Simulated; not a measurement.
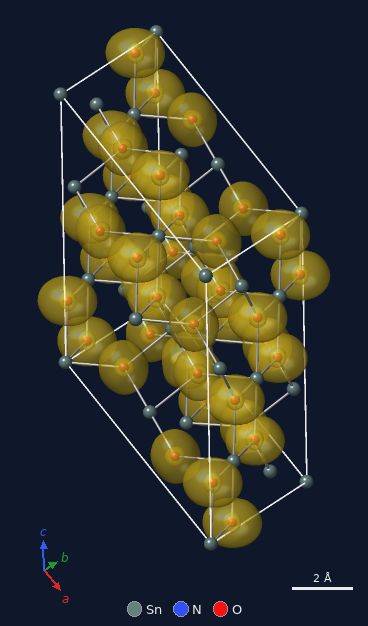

Sn₁₆NO₃₁ (cell charge +1, with a compensating background) (cell with a defect). Isosurface of the electron localisation function at 0.65 (yellow), seen slightly off an axis. Only the valence region is drawn (cores and ρ < 0.01 e/Å³ removed). Sticks mark near contacts.

All numbers below come from DFT PBE, scalar-relativistic, plane waves, PAW.

```cif
data_structure
_symmetry_space_group_name_H-M 'P 1'
_symmetry_Int_Tables_number 1
_cell_length_a 9.4099
_cell_length_b 9.4099
_cell_length_c 9.4099
_cell_angle_alpha 93.017
_cell_angle_beta 118.273
_cell_angle_gamma 118.273
_cell_volume 603.64
loop_
_atom_site_label
_atom_site_type_symbol
_atom_site_fract_x
_atom_site_fract_y
_atom_site_fract_z
_atom_site_occupancy
Sn1 Sn 0.50000 0.37102 0.37898 1
Sn2 Sn 0.50000 0.62633 0.62444 1
Sn3 Sn 0.50000 0.87605 0.87395 1
Sn4 Sn 0.50000 0.12556 0.12367 1
Sn5 Sn 0.00380 0.87695 0.37685 1
Sn6 Sn 0.00000 0.12452 0.62548 1
Sn7 Sn 0.99620 0.37315 0.87305 1
Sn8 Sn 0.00000 0.62452 0.12548 1
Sn9 Sn 0.99859 0.99939 0.99933 1
Sn10 Sn 0.99859 0.24926 0.24920 1
Sn11 Sn 0.00141 0.50080 0.50074 1
Sn12 Sn 0.00141 0.75067 0.75061 1
Sn13 Sn 0.50000 0.50086 0.99681 1
Sn14 Sn 0.50000 0.75319 0.24914 1
Sn15 Sn 0.50000 0.99882 0.50070 1
Sn16 Sn 0.50000 0.24930 0.75118 1
N1 N 0.50000 0.52663 0.22337 1
O1 O 0.50000 0.77894 0.47174 1
O2 O 0.50000 0.02844 0.72156 1
O3 O 0.50000 0.27826 0.97106 1
O4 O 0.00110 0.02875 0.22235 1
O5 O 0.00000 0.27781 0.47219 1
O6 O 0.99890 0.52765 0.72125 1
O7 O 0.00000 0.77781 0.97219 1
O8 O 0.50000 0.22040 0.52960 1
O9 O 0.50000 0.47189 0.77714 1
O10 O 0.50000 0.72381 0.02619 1
O11 O 0.50000 0.97286 0.27811 1
O12 O 0.00023 0.72192 0.52831 1
O13 O 0.00000 0.97164 0.77836 1
O14 O 0.99977 0.22169 0.02808 1
O15 O 0.00000 0.47164 0.27836 1
O16 O 0.30577 0.15186 0.15315 1
O17 O 0.30577 0.40262 0.40392 1
O18 O 0.30677 0.65350 0.65303 1
O19 O 0.30677 0.90374 0.90327 1
O20 O 0.80705 0.65458 0.15424 1
O21 O 0.80705 0.90281 0.40247 1
O22 O 0.80584 0.15249 0.65227 1
O23 O 0.80584 0.40357 0.90335 1
O24 O 0.69423 0.34608 0.34738 1
O25 O 0.69423 0.59685 0.59814 1
O26 O 0.69323 0.84673 0.84626 1
O27 O 0.69323 0.09697 0.09650 1
O28 O 0.19416 0.84665 0.34643 1
O29 O 0.19416 0.09773 0.59751 1
O30 O 0.19295 0.34753 0.84719 1
O31 O 0.19295 0.59576 0.09542 1
```

### What do the ELF domains correspond to?

At this value the surface marks out one region wrapped around N (its valence shell) and 31 regions wrapped around O (the valence shell of each), counted in one cell of 48 atoms. Any copies at cell faces, edges or corners count once. Along the contacts the grid gives the following. Sn–O (2.06 Å): the ELF peaks at about 0.80 in the valence shell of O, 0.6 Å from its nucleus, and is about 0.25 at the midpoint: no localised pair shows between them. Sn–N (2.12 Å): the ELF peaks at about 0.90 in the valence shell of N, 0.7 Å from its nucleus, and is about 0.35 at the midpoint.

Run time: a run of the PBE relaxation behind this (48 atoms in its input) took 98 s of wall time on 4 threads of Arm Neoverse V2, with a peak memory of 2.4 GiB. Launch command: `dft run input.yaml --threads 4 --pin off --max-ram 6144MiB --backend cpu --events-out ev --progress --plain --runs-dir out`. The host was shared, so the time is rough. The program was a development build.
